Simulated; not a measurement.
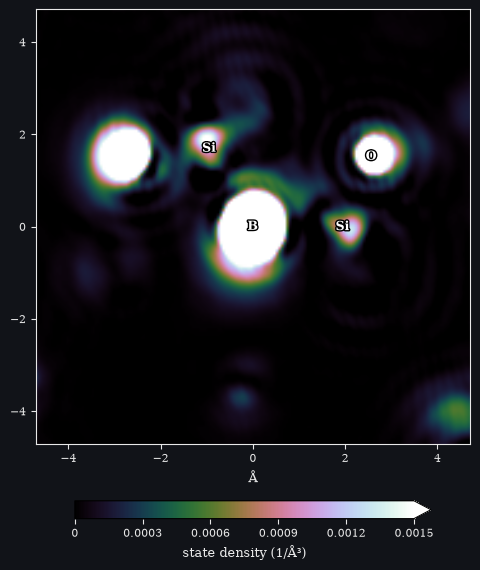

The picture shows: B on an oxygen site in SiO2 (48-site supercell, relaxed). Density of the Kohn–Sham states between +0.49 and +0.59 eV from the Fermi level (set midway between the highest filled and lowest empty level), scaled to one electron: a map on a plane through the defect site (centre) and two of its neighbours; periodic copies of the defect may show near the edges.

Host space group P4_32_12; k mesh 2×2×2, Gaussian smearing of 0.05 eV; spin-polarised. The B atom has relaxed 0.5 Å away from where it was put; distances are from its end position. The defect started at one place with small seeded moments; other sites and spin states weren't tried.

Level of theory: DFT PBE, scalar-relativistic, plane waves, PAW.

Core electrons are frozen (PAW), so the fields are smoothed inside the atomic spheres.

Is this a localised defect state, and where does it sit?

Answer. The state is localised: over 95 % of it stands above the even share that like atoms far from the site hold, and about 75 % lies on the three atoms within 2.3 Å of the site, out of 48. The largest shares are on the B atom at the site (75 %).
Shares are sums over atomic cells sized by the Bader volumes.
Projected on a minimal set of atomic orbitals, a measure other than the cells, its character is B 2p (80 %) and O 2p (10 %).
The window holds 1 spin-orbital, empty, all of one spin.
The perfect supercell's gap on this k mesh is 5.7 eV (semilocal functionals narrow gaps, and a coarse mesh can miss the band edges).

Run times: 47 s (state densities), 8.6 s (perfect supercell) and 3.7 min (neutral defect), on 4 threads of Arm Neoverse V1, on a shared host.
